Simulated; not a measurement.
# Geometry relaxation, with input and output: Al₃GaN₄ (part 2 of 2)

Continued. System: Al₃GaN₄ (8 atoms in the cell). Method: DFT r2SCAN, scalar-relativistic, plane waves, PAW, no spin polarisation; cutoff 500 eV, 6×6×6 k-mesh, Gaussian smearing of 0.02 eV. The structure derives from a Materials Project entry.

Geometry of the input (Å; fractional positions):
```
4.4014  0.0000  0.0000
0.0000  4.4014  0.0000
0.0000  0.0000  4.4014
Al 0.5000  0.5000  0.0000
Al 0.5000  0.0000  0.5000
Al 0.0000  0.5000  0.5000
Ga 0.0000  0.0000  0.0000
N  0.7442  0.7442  0.2558
N  0.7442  0.2558  0.7442
N  0.2558  0.7442  0.7442
N  0.2558  0.2558  0.2558
```

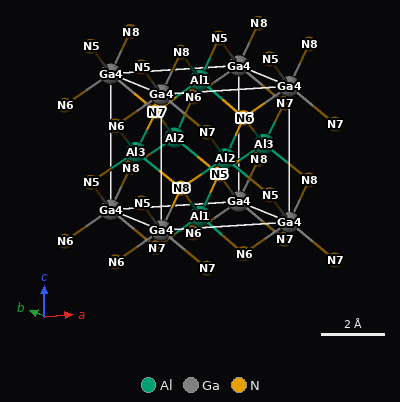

The geometry at step 3 of the log (ball-and-stick view of the cell of the calculation, seen slightly off an axis; neighbours outside the cell are drawn fainter; atoms are numbered from 1 in the order of the input).

```
basis re-selected at this cell: Δ(F+E_penalty+E_count) = -3.674e-10 eV, ΔP = -0.000 GPa vs the last step (what re-selecting the basis moved, of the pressure what is left beyond the Pulay correction that the steps carried, after the strain that the cell walked since its last selection, with what the two solves' SCF thresholds leave and, on support functions, any second-order correction that the steps lacked; it is no measure of the basis error at this ecutwfc). This SCF's stress stands 2.54e-4 GPa from its target on what of the cell is left free (relax.cell.stress_tol is 5.00e-2 GPa) and its largest allowed force component is 6.11e-5 eV/Å (relax.f_tol is 5.00e-3 eV/Å): within both
SCF converged after 3 iterations
Free energy (F): -6961.684535 eV
Harris-Foulkes:  -6961.684535 eV  (|F-HF|=3.91e-11)
Internal energy: -6961.684535 eV  (E = F + TS)
E sigma→0 (E₀):  -6961.684535 eV
Fermi energy:    9.405472 eV
--- Per-component energies (eV) ---
  E_band       = 5.861725
  E_kinetic    = 728.470869
  E_local      = -3071.944520  (includes V_loc(G=0)·N_el)
  E_nonlocal   = 639.287803
  E_hartree    = 1353.355676
  E_xc         = -418.275353
  E_vxc        = -501.022619  (∫ρ·V_xc dr)
  E_paw        = -3944.580772  (= ΣΔE_a)
  E_vpaw       = -522.678534  (= ΣTr[D̂ρ^β])
  E_aug_tail   = 0.000039  (compensation charges beyond the density's cutoff)
  E_vtau       = 27.037288  (kinetic-family band-sum trace: ∫τ·v_τ [+ j·A + Jᵃ·Aᵃ] dr)
  E_ewald      = -2247.046623
  E_core_change = -0.951652  (= ΣΔE_core)
  E_smearing   = -0.000000  (= −TS)
  E_closure    = 0.000000  (closes the sum)
  Σ components = -6961.684535   (vs F -6961.684535, Δ=0.00e0)
--- Forces (eV/Å), atoms counted from 1 ---
  atom   1  Al    -0.00000000     0.00000000     0.00000000
  atom   2  Al    -0.00000000     0.00000000     0.00000000
  atom   3  Al    -0.00000000     0.00000000     0.00000000
  atom   4  Ga    -0.00000000     0.00000000     0.00000000
  atom   5  N     -0.00006105    -0.00006105     0.00006105
  atom   6  N     -0.00006105     0.00006105    -0.00006105
  atom   7  N      0.00006105    -0.00006105    -0.00006105
  atom   8  N      0.00006105     0.00006105     0.00006105
  max |Σ_I F_I| component: 9.28e-17 eV/Å
--- Stress (GPa, compression-positive) ---
        0.000254      -0.000000      -0.000000
       -0.000000       0.000254      -0.000000
       -0.000000      -0.000000       0.000254
  P = ⅓ Tr σ = 0.0003 GPa (0.003 kbar)
--- Band table (eV; the first three rows and the last of 20) ---
  k-point 0: bands = ["-8.5732", "-6.6943", "-6.6943", "-6.6943", "-5.6314", "-5.6314", "-4.8893", "-4.8893", "-4.8893", "1.6059", "2.4842", "2.4842", "5.3641", "5.3641", "5.3641", "5.3645", "5.3645", "5.3645", "7.4022", "7.4022", "7.4022", "11.4088", "11.4088", "11.4088", "11.4873", "15.1957", "16.9259", "16.9259", "20.2475"]
  k-point 1: bands = ["-8.4465", "-6.7796", "-6.6998", "-6.6998", "-5.6301", "-5.6270", "-5.0590", "-4.8668", "-4.8668", "1.8286", "2.6182", "2.7139", "5.0405", "5.1079", "5.1079", "5.1101", "5.4782", "5.4782", "6.8074", "7.2507", "7.2507", "11.7446", "12.0057", "12.0057", "12.1917", "15.5960", "17.2119", "17.3801", "19.7802"]
  k-point 2: bands = ["-8.0913", "-7.0726", "-6.7104", "-6.7104", "-5.6273", "-5.6146", "-5.3602", "-4.8214", "-4.8214", "2.3547", "2.9918", "3.3569", "4.3166", "4.5116", "4.6739", "4.6739", "5.6624", "5.7966", "5.7966", "6.8475", "6.8475", "12.7458", "13.3387", "13.3387", "13.3457", "16.3812", "17.9534", "18.5008", "18.9587"]
  k-point 19: bands = ["-7.1069", "-7.1069", "-7.1069", "-6.6789", "-5.5952", "-5.5952", "-5.0599", "-5.0599", "-5.0599", "0.7507", "1.3699", "1.3699", "1.3699", "6.6340", "6.6340", "6.6340", "6.7666", "6.7666", "7.0372", "7.0372", "7.0372", "13.6017", "15.1962", "15.1962", "15.1962", "17.8024", "17.9625", "17.9625", "17.9625"]
--- Relaxed structure (3 steps of the walk, 3 accepted, 1 SCFs on fresh bases) ---
  F+E_penalty+E_count = -6961.68453506 eV   max|allowed force component| = 6.105e-5 eV/Å   (the final SCF, on the basis selected at the relaxed cell)
  cell:  # Å, volume = 85.2559 Å³
    - [4.401237293495792, 8.265449344661888e-34, 4.49383653690355e-34]
    - [8.265449344661888e-34, 4.401237293495792, -6.4197664812907865e-34]
    - [4.49383653690355e-34, -6.4197664812907865e-34, 4.401237293495792]
  atoms:
    - { symbol: Al, position: [0.5, 0.5, -1.2316452508601809e-20] }
    - { symbol: Al, position: [0.5, 1.0939207325401618e-35, 0.5] }
    - { symbol: Al, position: [1.231645250860175e-20, 0.5, 0.5] }
    - { symbol: Ga, position: [1.2316452508601794e-20, 4.558003052250671e-36, -1.2316452508601833e-20] }
    - { symbol: N, position: [0.744458159727945, 0.744458159727945, 0.255541840272055] }
    - { symbol: N, position: [0.744458159727945, 0.255541840272055, 0.744458159727945] }
    - { symbol: N, position: [0.255541840272055, 0.744458159727945, 0.744458159727945] }
    - { symbol: N, position: [0.255541840272055, 0.255541840272055, 0.255541840272055] }
```

## Trajectory as extended XYZ (Å, eV, eV/Å), 4 frames, from step=1 to step=4
```
8
Lattice="4.4014 0.0000 0.0000 0.0000 4.4014 0.0000 0.0000 0.0000 4.4014" Properties=species:S:1:pos:R:3:forces:R:3 step=1 energy=-6961.68427 pressure_GPa=-0.03
Al    2.2007    2.2007    0.0000    0.0000   0.0000   0.0000
Al    2.2007    0.0000    2.2007    0.0000   0.0000   0.0000
Al    0.0000    2.2007    2.2007    0.0000   0.0000   0.0000
Ga    0.0000    0.0000    0.0000    0.0000   0.0000   0.0000
N     3.2754    3.2754    1.1260    0.0333   0.0333  -0.0333
N     3.2754    1.1260    3.2754    0.0333  -0.0333   0.0333
N     1.1260    3.2754    3.2754   -0.0333   0.0333   0.0333
N     1.1260    1.1260    1.1260   -0.0333  -0.0333  -0.0333
8
Lattice="4.4012 0.0000 0.0000 0.0000 4.4012 0.0000 0.0000 0.0000 4.4012" Properties=species:S:1:pos:R:3:forces:R:3 step=2 energy=-6961.68449 pressure_GPa=-0.00
Al    2.2006    2.2006    0.0000    0.0000   0.0000   0.0000
Al    2.2006    0.0000    2.2006    0.0000   0.0000   0.0000
Al    0.0000    2.2006    2.2006    0.0000   0.0000   0.0000
Ga    0.0000    0.0000    0.0000    0.0000   0.0000   0.0000
N     3.2760    3.2760    1.1252    0.0140   0.0140  -0.0140
N     3.2760    1.1252    3.2760    0.0140  -0.0140   0.0140
N     1.1252    3.2760    3.2760   -0.0140   0.0140   0.0140
N     1.1252    1.1252    1.1252   -0.0140  -0.0140  -0.0140
8
Lattice="4.4012 0.0000 0.0000 0.0000 4.4012 0.0000 0.0000 0.0000 4.4012" Properties=species:S:1:pos:R:3:forces:R:3 step=3 energy=-6961.68454 pressure_GPa=0.00
Al    2.2006    2.2006    0.0000    0.0000   0.0000   0.0000
Al    2.2006    0.0000    2.2006    0.0000   0.0000   0.0000
Al    0.0000    2.2006    2.2006    0.0000   0.0000   0.0000
Ga    0.0000    0.0000    0.0000    0.0000   0.0000   0.0000
N     3.2765    3.2765    1.1247   -0.0001  -0.0001   0.0001
N     3.2765    1.1247    3.2765   -0.0001   0.0001  -0.0001
N     1.1247    3.2765    3.2765    0.0001  -0.0001  -0.0001
N     1.1247    1.1247    1.1247    0.0001   0.0001   0.0001
8
Lattice="4.4012 0.0000 0.0000 0.0000 4.4012 0.0000 0.0000 0.0000 4.4012" Properties=species:S:1:pos:R:3:forces:R:3 step=4 energy=-6961.68454 pressure_GPa=0.00
Al    2.2006    2.2006    0.0000    0.0000   0.0000   0.0000
Al    2.2006    0.0000    2.2006    0.0000   0.0000   0.0000
Al    0.0000    2.2006    2.2006    0.0000   0.0000   0.0000
Ga    0.0000    0.0000    0.0000    0.0000   0.0000   0.0000
N     3.2765    3.2765    1.1247   -0.0001  -0.0001   0.0001
N     3.2765    1.1247    3.2765   -0.0001   0.0001  -0.0001
N     1.1247    3.2765    3.2765    0.0001  -0.0001  -0.0001
N     1.1247    1.1247    1.1247    0.0001   0.0001   0.0001
```

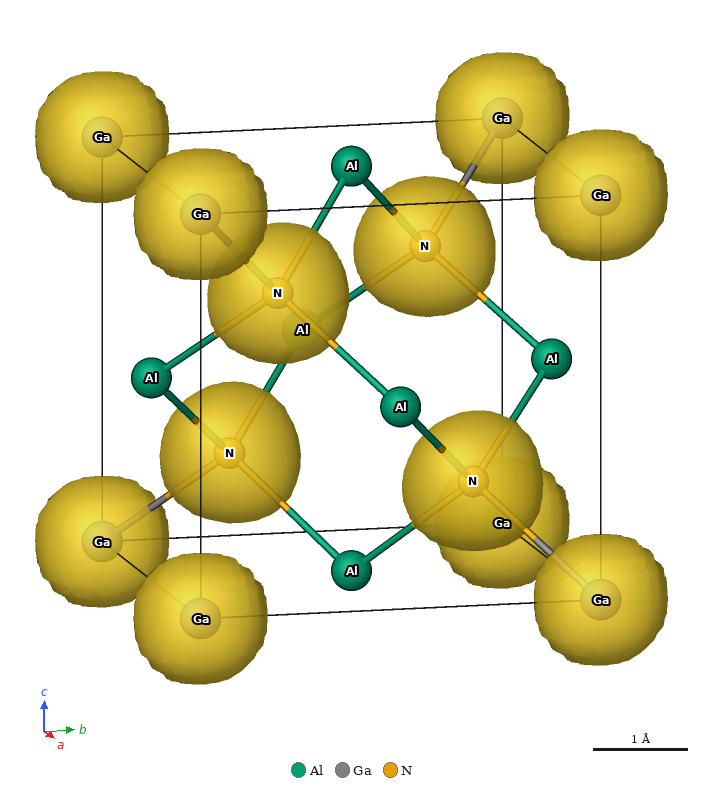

Isosurface of the valence pseudo-density at 1 e/Å³ (yellow), seen slightly off an axis. Sticks mark near contacts. The outline is the cell set on symmetry axes. At this value the density breaks into separate islands; it holds about 55 % of the electrons treated as valence (semicore included). It is pinched off along the Al–N (1.89 Å) and Ga–N (1.95 Å) contacts. On the grid the lowest density along these lines, outside the cores, is 0.57 e/Å³ (Al–N, 1.89 Å) and 0.72 e/Å³ (Ga–N, 1.95 Å). In a PAW calculation such maps are meaningful between the atoms, not at the nuclei.

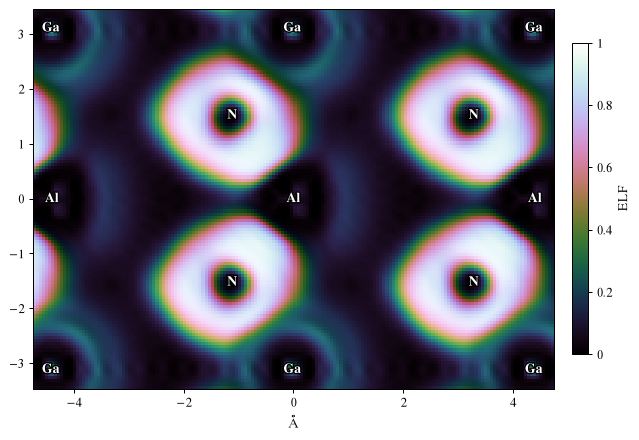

ELF on the (101) plane of the conventional cell. Atoms in the plane: Al, Ga and N. Al–N (1.89 Å): the ELF peaks at about 0.90 between the atoms, which marks a polar covalent bond. Ga–N (1.95 Å): the ELF is about 0.45 at the midpoint.

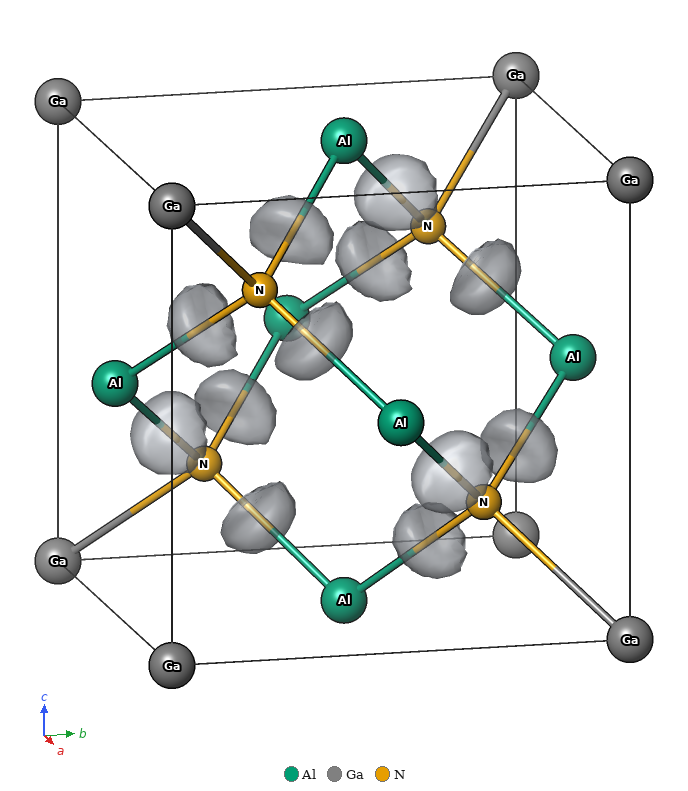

Isosurface of the electron localisation function at 0.85 (grey), seen slightly off an axis. Core shells and regions of very low density are left out. Sticks mark near contacts. The outline is the cell set on symmetry axes. Values along some short contacts: Ga–N (1.95 Å): the ELF is about 0.45 at the midpoint.

Cost: a run of the r2SCAN cell relaxation behind this (8 atoms in its input) took 42 s of wall time on 2 threads of Intel Xeon Platinum 8259CL (Skylake/Cascade Lake), with a peak memory of 0.61 GiB. Launch command: `dft run input.yaml --threads 2 --pin off --max-ram 5120MiB --backend cpu --events-out ev --progress --plain --runs-dir out`. The host was shared with other jobs. The program was a development build.
